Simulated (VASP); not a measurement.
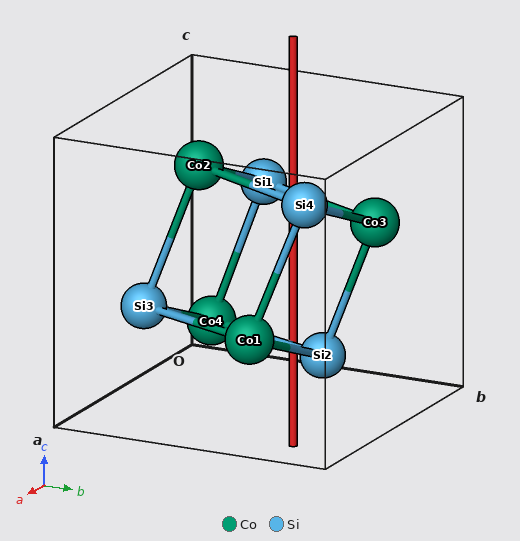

For CoSi, coordinates from a relaxation with VASP, VASP Kohn-Sham DFT of a periodic cell, PBE with D4, VASP PAW PBE potentials, recommended: the coloured rod is the axis of a symmetry operation of the crystal. All values are computed from the atomic coordinates in the standard setting (tolerance 0.002 Å).

a = 4.385 Å, b = 4.385 Å, c = 4.385 Å, α = 90.00°, β = 90.00°, γ = 90.00°.

| atom | x | y | z |
| --- | --- | --- | --- |
| Co1 | 0.8540 | 0.6460 | 0.3540 |
| Co2 | 0.6460 | 0.3540 | 0.8540 |
| Co3 | 0.3540 | 0.8540 | 0.6460 |
| Co4 | 0.1460 | 0.1460 | 0.1460 |
| Si1 | 0.1564 | 0.3436 | 0.6564 |
| Si2 | 0.3436 | 0.6564 | 0.1564 |
| Si3 | 0.6564 | 0.1564 | 0.3436 |
| Si4 | 0.8436 | 0.8436 | 0.8436 |

Take the operation x, y, z → −x+1/2, −y+1, z+1/2.

Question: What kind of operation is it, and where does it lie?

Answer: It is a 2₁ screw rotation with translation (0, 0, 1/2), about the line along [0 0 1] through (1/4, 1/2, 1/2).

Question: Onto which atom does it carry each atom (up to whole multiples of a, b and c)?

Answer: Co1 → Co2, Co2 → Co1, Co3 → Co4, Co4 → Co3, Si1 → Si2, Si2 → Si1, Si3 → Si4, Si4 → Si3.

Question: What is the crystal's space group?

Answer: No. 198, P2_13.

Run time: the PBE+D4 cell relaxation behind this (8 atoms in its input) needed 24 min of wall time on one MPI rank of AMD EPYC 7R43 (Zen 3). Command: `mpirun -np 1 vasp_std > vasp.out`. The host was shared with other jobs.
